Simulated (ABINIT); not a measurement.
**Single-point calculation of NiSi$_{2}$**

System: NiSi$_{2}$ (3 atoms in the cell).
Method: Kohn-Sham DFT of a periodic cell, PBEsol, JTH PAW PBE v2.0, spin-polarised (ABINIT 10.8.3).

The structure derives from an entry of the Crystallography Open Database.

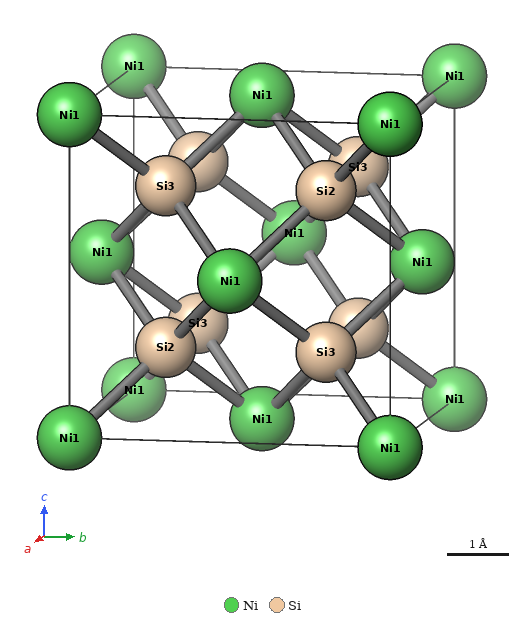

**Figure 1.** The structure as given in the input (ball-and-stick view of the cell 4 times as large as that of the calculation, set on its symmetry axes, seen slightly off an axis; atoms are numbered from 1 in the order of the input). An atom can appear more than once, as a periodic image.

**Input file**
```
pp_dirpath "./"
pseudos "Ni.GGA_PBE-JTH.xml, Si.GGA_PBE-JTH.xml"

acell 3*1.0
rprim
     0.0000000000     5.1079297149     5.1079297149
     5.1079297149     0.0000000000     5.1079297149
     5.1079297149     5.1079297149     0.0000000000
ntypat 2
znucl 28 14
natom 3
typat 1 2 2
xred
     0.0000000000     0.0000000000     0.0000000000
     0.7500000000     0.7500000000     0.7500000000
     0.2500000000     0.2500000000     0.2500000000

ecut 41.0
pawecutdg 63.0
pawxcdev 0

kptopt 1
ngkpt 9 9 9
nshiftk 1
shiftk 0.0 0.0 0.0

ixc -116133

nband 18
occopt 3
tsmear 0.05 eV

nsppol 2
spinat
     0.0000000000     0.0000000000     2.5000000000
     0.0000000000     0.0000000000     0.0000000000
     0.0000000000     0.0000000000     0.0000000000

nstep 100
tolvrs 1.0e-9

iomode 3
prtwf 0
prtden 0
prteig 0
prtebands 0
enunit 1
```

Machine: 1 thread of AMD EPYC (Zen 5), 16 GiB of memory available, shared host.

Launched with:
```bash
abinit run.abi > log 2>&1
```

**What the program printed**
```
.Version 10.8.3 of ABINIT
 Symmetries : space group Fm -3 m (#225); Bravais cF (face-center cubic)
================================================================================
 Values of the parameters that define the memory need of the present run
     intxc =       0    ionmov =       0      iscf =      17    lmnmax =      18
     lnmax =       6     mgfft =      45  mpssoang =       3    mqgrid =    3001
     natom =       3  nloc_mem =       2    nspden =       2   nspinor =       1
    nsppol =       2      nsym =      48    n1xccc =       1    ntypat =       2
    occopt =       3   xclevel =       2
       mpw =        3362          nfft =       91125          nkpt =          35
 PAW method is used; the additional fine FFT grid is defined by:
   mgfftf=        54    nfftf =    157464
================================================================================
================================================================================

--------------------------------------------------------------------------------
------------- Echo of variables that govern the present computation ------------
--------------------------------------------------------------------------------
 -outvars: echo values of preprocessed input variables --------
            acell      1.0000000000E+00  1.0000000000E+00  1.0000000000E+00 Bohr
              amu      5.86900000E+01  2.80855000E+01
             ecut      4.10000000E+01 Hartree
           enunit           1
              ixc     -116133
         kptrlatt        9    0    0      0    9    0      0    0    9
          kptrlen      6.50133313E+01
            natom           3
            nband          18
            ngfft          45      45      45
          ngfftdg          54      54      54
             nkpt          35
           nspden           2
           nsppol           2
            nstep         100
             nsym          48
           ntypat           2
           occopt           3
        pawecutdg      6.30000000E+01 Hartree
         pawxcdev           0
           prtden           0
        prtebands           0
           prteig           0
            prtwf           0
            rprim      0.0000000000E+00  5.1079297149E+00  5.1079297149E+00
                       5.1079297149E+00  0.0000000000E+00  5.1079297149E+00
                       5.1079297149E+00  5.1079297149E+00  0.0000000000E+00
          spgroup         225
           spinat      0.0000000000E+00  0.0000000000E+00  2.5000000000E+00
                       0.0000000000E+00  0.0000000000E+00  0.0000000000E+00
                       0.0000000000E+00  0.0000000000E+00  0.0000000000E+00
           tolvrs      1.00000000E-09
           tsmear      1.83746611E-03 Hartree
            typat      1  2  2
           useylm           1
           xangst      0.0000000000E+00  0.0000000000E+00  0.0000000000E+00
                       4.0544999973E+00  4.0544999973E+00  4.0544999973E+00
                       1.3514999991E+00  1.3514999991E+00  1.3514999991E+00
            xcart      0.0000000000E+00  0.0000000000E+00  0.0000000000E+00
                       7.6618945724E+00  7.6618945724E+00  7.6618945724E+00
                       2.5539648575E+00  2.5539648575E+00  2.5539648575E+00
             xred      0.0000000000E+00  0.0000000000E+00  0.0000000000E+00
                       7.5000000000E-01  7.5000000000E-01  7.5000000000E-01
                       2.5000000000E-01  2.5000000000E-01  2.5000000000E-01
            znucl       28.00000   14.00000

================================================================================

 chkinp: Checking input parameters for consistency.

================================================================================
== DATASET  1 ==================================================================

--- !DatasetInfo
iteration_state: {dtset: 1, }
dimensions: {natom: 3, nkpt: 35, mband: 18, nsppol: 2, nspinor: 1, nspden: 2, mpw: 3362, }
cutoff_energies: {ecut:  41.0, pawecutdg:  63.0, }
electrons: {nelect:   2.60000000E+01, charge:   0.00000000E+00, occopt:   3.00000000E+00, tsmear:   1.83746611E-03, }
meta: {optdriver: 0, ionmov: 0, optcell: 0, iscf: 17, paral_kgb: 0, }
...

 Real(R)+Recip(G) space primitive vectors, cartesian coordinates (Bohr,Bohr^-1):
 R(1)=  0.0000000  5.1079297  5.1079297  G(1)= -0.0978870  0.0978870  0.0978870
 R(2)=  5.1079297  0.0000000  5.1079297  G(2)=  0.0978870 -0.0978870  0.0978870
 R(3)=  5.1079297  5.1079297  0.0000000  G(3)=  0.0978870  0.0978870 -0.0978870
 Unit cell volume ucvol=  2.6654144E+02 bohr^3
 Angles (23,13,12)=  6.00000000E+01  6.00000000E+01  6.00000000E+01 degrees

 Coarse grid specifications (used for wave-functions):

 getcut: wavevector=  0.0000  0.0000  0.0000  ngfft=  45  45  45
         ecut(hartree)=     41.000   => boxcut(ratio)=   2.11318

 Fine grid specifications (used for densities):

 getcut: wavevector=  0.0000  0.0000  0.0000  ngfft=  54  54  54
         ecut(hartree)=     63.000   => boxcut(ratio)=   2.09289

--- Pseudopotential description ------------------------------------------------
- pspini: atom type   1  psp file is ./Ni.GGA_PBE-JTH.xml
 Pseudopotential format is: paw10
 basis_size (lnmax)=  6 (lmn_size= 18), orbitals=   0   0   1   1   2   2
 Spheres core radius: rc_sph= 1.81432190
 Shapefunction is SIN type: shapef(r)=[sin(pi*r/rshp)/(pi*r/rshp)]**2
 Radius for shape functions =  1.60094920
 Compensation charge density is not taken into account in XC energy/potential

- pspini: atom type   2  psp file is ./Si.GGA_PBE-JTH.xml
 Pseudopotential format is: paw10
 basis_size (lnmax)=  4 (lmn_size=  8), orbitals=   0   0   1   1
 Spheres core radius: rc_sph= 1.90944987
 Shapefunction is BESSEL type: shapef(r,l)=aa(1,l)*jl(q(1,l)*r)+aa(2,l)*jl(q(2,l)*r)
 Radius for shape functions =  1.60149249
 Compensation charge density is not taken into account in XC energy/potential

   8.17877019E+02                                ecore*ucvol(ha*bohr**3)
--------------------------------------------------------------------------------

================================================================================

--- !BeginCycle
iteration_state: {dtset: 1, }
solver: {iscf: 17, nstep: 100, nline: 4, wfoptalg: 10, }
tolerances: {tolvrs: 1.00E-09, }
...

     iter   Etot(hartree)      deltaE(h)  residm     nres2   difmagsph maxmagsph
 ETOT  1  -176.45673775632    -1.765E+02 8.819E+00 1.019E+03 6.494E-01 6.494E-01
 ETOT  2  -182.37454248447    -5.918E+00 8.805E-01 2.506E+03 5.975E-01 5.192E-02
 ETOT  3  -179.30873562502     3.066E+00 4.048E-01 5.509E+02 1.039E-02 6.231E-02
 ETOT  4  -178.77066184591     5.381E-01 1.055E-01 3.028E+01 1.891E-01 2.514E-01
 ETOT  5  -178.77310957059    -2.448E-03 7.489E-02 4.306E+00 1.663E-01 8.509E-02
 ETOT  6  -178.79666595307    -2.356E-02 7.966E-03 5.604E+01 4.105E-02 4.404E-02
 ETOT  7  -178.78660408131     1.006E-02 1.574E-02 2.417E+01 7.527E-02 3.123E-02
 ETOT  8  -178.77960343529     7.001E-03 5.527E-03 4.489E+00 2.904E-02 2.909E-03
 ETOT  9  -178.77915697039     4.465E-04 2.065E-03 1.342E+00 1.125E-02 9.057E-03
 ETOT 10  -178.77905425834     1.027E-04 2.299E-03 5.810E-02 1.005E-02 9.968E-04
 ETOT 11  -178.77925742820    -2.032E-04 8.846E-04 9.865E-02 3.031E-03 4.028E-03
 ETOT 12  -178.77925215605     5.272E-06 3.727E-04 4.606E-03 2.907E-03 1.121E-03
 ETOT 13  -178.77926242204    -1.027E-05 1.437E-04 2.990E-04 2.796E-04 8.414E-04
 ETOT 14  -178.77926766665    -5.245E-06 2.942E-04 6.457E-04 3.755E-04 4.659E-04
 ETOT 15  -178.77926912132    -1.455E-06 1.135E-04 6.716E-05 1.253E-04 3.406E-04
 ETOT 16  -178.77926974954    -6.282E-07 2.270E-04 8.000E-05 2.306E-04 1.100E-04
 ETOT 17  -178.77927005647    -3.069E-07 8.459E-05 4.505E-05 3.800E-05 1.480E-04
 ETOT 18  -178.77927018375    -1.273E-07 1.610E-04 1.558E-05 1.103E-04 3.765E-05
 ETOT 19  -178.77927026857    -8.482E-08 5.885E-05 3.912E-06 1.303E-05 2.462E-05
 ETOT 20  -178.77927031610    -4.753E-08 1.086E-04 2.540E-06 1.624E-05 8.374E-06
 ETOT 21  -178.77927034458    -2.849E-08 3.897E-05 4.124E-07 4.819E-06 1.319E-05
 ETOT 22  -178.77927036119    -1.660E-08 7.073E-05 5.340E-07 7.378E-06 5.815E-06
 ETOT 23  -178.77927037108    -9.898E-09 2.497E-05 7.061E-08 1.693E-06 7.507E-06
 ETOT 24  -178.77927037697    -5.890E-09 4.498E-05 1.333E-07 3.296E-06 4.211E-06
 ETOT 25  -178.77927038049    -3.513E-09 1.569E-05 1.619E-08 2.910E-06 1.302E-06
 ETOT 26  -178.77927038261    -2.120E-09 2.816E-05 2.556E-08 1.111E-06 1.906E-07
 ETOT 27  -178.77927038388    -1.274E-09 9.748E-06 9.170E-11 8.036E-08 2.709E-07

 At SCF step   27       nres2   =  9.17E-11 < tolvrs=  1.00E-09 =>converged.

 Cartesian components of stress tensor (hartree/bohr^3)
  sigma(1 1)=  2.00212588E-05  sigma(3 2)=  0.00000000E+00
  sigma(2 2)=  2.00212588E-05  sigma(3 1)=  0.00000000E+00
  sigma(3 3)=  2.00212588E-05  sigma(2 1)=  0.00000000E+00

--- !ResultsGS
iteration_state: {dtset: 1, }
comment   : Summary of ground state results
lattice_vectors:
- [  0.0000000,   5.1079297,   5.1079297, ]
- [  5.1079297,   0.0000000,   5.1079297, ]
- [  5.1079297,   5.1079297,   0.0000000, ]
lattice_lengths: [   7.22370,    7.22370,    7.22370, ]
lattice_angles: [ 60.000,  60.000,  60.000, ] # degrees, (23, 13, 12)
lattice_volume:   2.6654144E+02
convergence: {deltae: -1.274E-09, res2:  9.170E-11, residm:  9.748E-06, diffor: null, }
etotal    :  -1.78779270E+02
entropy   :   0.00000000E+00
fermie    :   3.83712934E-01
cartesian_stress_tensor: # hartree/bohr^3
- [  2.00212588E-05,   0.00000000E+00,   0.00000000E+00, ]
- [  0.00000000E+00,   2.00212588E-05,   0.00000000E+00, ]
- [  0.00000000E+00,   0.00000000E+00,   2.00212588E-05, ]
pressure_GPa:  -5.8905E-01
xred      :
- [  0.0000E+00,   0.0000E+00,   0.0000E+00, Ni]
- [  7.5000E-01,   7.5000E-01,   7.5000E-01, Si]
- [  2.5000E-01,   2.5000E-01,   2.5000E-01, Si]
cartesian_forces: # hartree/bohr
- [ -1.20118818E-31,   1.71598312E-32,   1.20118818E-31, ]
- [ -1.20118818E-31,   1.71598312E-32,   1.20118818E-31, ]
- [  2.40237637E-31,  -3.43196624E-32,  -2.40237637E-31, ]
force_length_stats: {min:   1.70738165E-31, max:   3.41476329E-31, mean:   2.27650886E-31, }
...

 Integrated electronic and magnetization densities in atomic spheres:
 ------------------------------------------------------------------------------------------------------------
 Radius=ratsph(iatom), smearing ratsm=  0.0000. Diff(up-dn)=approximate z local magnetic moment.
    Atom    Radius    up_density   dn_density  Total(up+dn)  Diff(up-dn)
    1 Ni   1.81432     7.979730     7.979730     15.959460    -0.000000
    2 Si   1.90945     0.749193     0.749193      1.498385    -0.000000
    3 Si   1.90945     0.749193     0.749193      1.498385    -0.000000
 ------------------------------------------------------------------------------------------------------------
  Sum:                 9.478115     9.478116     18.956231    -0.000000
 Total magnetization (from the atomic spheres):               -0.000000
 Total magnetization (exact up - dn):                         -0.000000

================================================================================

 ----iterations are completed or convergence reached----

 Mean square residual over all n,k,spin=   16.263E-09; max=  97.483E-07
 reduced coordinates (array xred) for    3 atoms
       0.000000000000      0.000000000000      0.000000000000
       0.750000000000      0.750000000000      0.750000000000
       0.250000000000      0.250000000000      0.250000000000
 rms dE/dt=  8.7651E-31; max dE/dt=  2.1036E-30; dE/dt below (all hartree)
    1       0.000000000000      0.000000000000      0.000000000000
    2       0.000000000000      0.000000000000      0.000000000000
    3       0.000000000000      0.000000000000     -0.000000000000

 cartesian coordinates (angstrom) at end:
    1      0.00000000000000     0.00000000000000     0.00000000000000
    2      4.05449999727839     4.05449999727839     4.05449999727839
    3      1.35149999909280     1.35149999909280     1.35149999909280

 cartesian forces (hartree/bohr) at end:
    1     -0.00000000000000     0.00000000000000     0.00000000000000
    2     -0.00000000000000     0.00000000000000     0.00000000000000
    3      0.00000000000000    -0.00000000000000    -0.00000000000000
 frms,max,avg= 1.3940713E-31 2.4023764E-31   0.000E+00  0.000E+00  0.000E+00 h/b

 cartesian forces (eV/Angstrom) at end:
    1     -0.00000000000000     0.00000000000000     0.00000000000000
    2     -0.00000000000000     0.00000000000000     0.00000000000000
    3      0.00000000000000    -0.00000000000000    -0.00000000000000
 frms,max,avg= 7.1686027E-30 1.2353516E-29   0.000E+00  0.000E+00  0.000E+00 e/A
 length scales=  1.000000000000  1.000000000000  1.000000000000 bohr
              =  0.529177210544  0.529177210544  0.529177210544 angstroms
 Fermi (or HOMO) energy (eV) =  10.44136   Average Vxc (eV)= -11.78043
 Eigenvalues (   eV  ) for nkpt=  35  k points, SPIN UP:
 kpt#   1, nband= 18, wtk=  0.00137, kpt=  0.0000  0.0000  0.0000 (reduced coord)
 -93.91595  -54.45834  -54.45834  -54.45834   -3.47949    5.18377    5.18377    5.18377
   6.90333    6.90333   10.10848   12.13737   12.13737   12.13737   12.69308   12.69308
  12.69308   15.09838
 prteigrs : prtvol=0 or 1, do not print more k-points.

 Eigenvalues (   eV  ) for nkpt=  35  k points, SPIN DOWN:
 kpt#   1, nband= 18, wtk=  0.00137, kpt=  0.0000  0.0000  0.0000 (reduced coord)
 -93.91595  -54.45834  -54.45834  -54.45834   -3.47949    5.18377    5.18377    5.18377
   6.90333    6.90333   10.10848   12.13737   12.13737   12.13737   12.69308   12.69308
  12.69308   15.09838
 prteigrs : prtvol=0 or 1, do not print more k-points.

--- !EnergyTerms
iteration_state     : {dtset: 1, }
comment             : Components of total free energy in Hartree
kinetic             :  3.21502975281112E+01
hartree             :  6.47860561984220E+01
xc                  : -1.14855540111648E+01
Ewald energy        : -9.28967319446008E+01
psp_core            :  3.06847981853398E+00
local_psp           : -1.72137106051770E+02
PAW spherical_terms : -2.26443569773520E+00
internal            : -1.78778994160204E+02
'-kT*entropy'       : -2.78325527871427E-04
total_energy        : -1.78779272485731E+02
total_energy_eV     : -4.86483183638472E+03
...

--- !EnergyTermsDC
iteration_state     : {dtset: 1, }
comment             : '"Double-counting" decomposition of free energy'
band_energy         : -1.53423959644635E+01
Ewald energy        : -9.28967319446008E+01
psp_core            :  3.06847981853398E+00
xc_dc               : -6.40124472353030E+01
PAW spherical_terms : -9.59589673251919E+00
internal            : -1.78778992058353E+02
'-kT*entropy'       : -2.78325527871427E-04
total_energy_dc     : -1.78779270383880E+02
total_energy_dc_eV  : -4.86483177919044E+03
...

--- !EnergyTermsWithPAWCore
iteration_state     : {dtset: 1, }
comment             : 'Components of total free energy, including PAW core contributions'
Total energy        : -2.09858830662947E+03
Total energy DC     : -2.09858830452762E+03
Total energy (eV)   : -5.71054969829937E+04
Total energy DC (eV): -5.71054969257994E+04
...

 Cartesian components of stress tensor (hartree/bohr^3)
  sigma(1 1)=  2.00212588E-05  sigma(3 2)=  0.00000000E+00
  sigma(2 2)=  2.00212588E-05  sigma(3 1)=  0.00000000E+00
  sigma(3 3)=  2.00212588E-05  sigma(2 1)=  0.00000000E+00

-Cartesian components of stress tensor (GPa)         [Pressure= -5.8905E-01 GPa]
- sigma(1 1)=  5.89045770E-01  sigma(3 2)=  0.00000000E+00
- sigma(2 2)=  5.89045770E-01  sigma(3 1)=  0.00000000E+00
- sigma(3 3)=  5.89045770E-01  sigma(2 1)=  0.00000000E+00

== END DATASET(S) ==============================================================
================================================================================

 -outvars: echo values of variables after computation  --------
            acell      1.0000000000E+00  1.0000000000E+00  1.0000000000E+00 Bohr
           etotal     -1.7877927038E+02
            fcart     -1.2011881840E-31  1.7159831200E-32  1.2011881840E-31
                      -1.2011881840E-31  1.7159831200E-32  1.2011881840E-31
                       2.4023763681E-31 -3.4319662401E-32 -2.4023763681E-31
            rprim      0.0000000000E+00  5.1079297149E+00  5.1079297149E+00
                       5.1079297149E+00  0.0000000000E+00  5.1079297149E+00
                       5.1079297149E+00  5.1079297149E+00  0.0000000000E+00
           strten      2.0021258794E-05  2.0021258794E-05  2.0021258794E-05
                       0.0000000000E+00  0.0000000000E+00  0.0000000000E+00
           xangst      0.0000000000E+00  0.0000000000E+00  0.0000000000E+00
                       4.0544999973E+00  4.0544999973E+00  4.0544999973E+00
                       1.3514999991E+00  1.3514999991E+00  1.3514999991E+00
             xred      0.0000000000E+00  0.0000000000E+00  0.0000000000E+00
                       7.5000000000E-01  7.5000000000E-01  7.5000000000E-01
                       2.5000000000E-01  2.5000000000E-01  2.5000000000E-01
 Calculation completed.
```

**Key numbers**

```tsv
quantity	value
outcome	converged
space group (tolerance 0.01 Å)	Fm-3m (225)
electrons treated	26
free energy	−4864.8318 eV
Fermi energy	10.441 eV
gap on the k-point mesh	none (metallic)
net moment of the cell	0.00 μB
pressure	−0.59 GPa
largest force (length of the vector)	under 0.001 eV/Å
wall time	3.1 min
peak memory	0.28 GiB
```
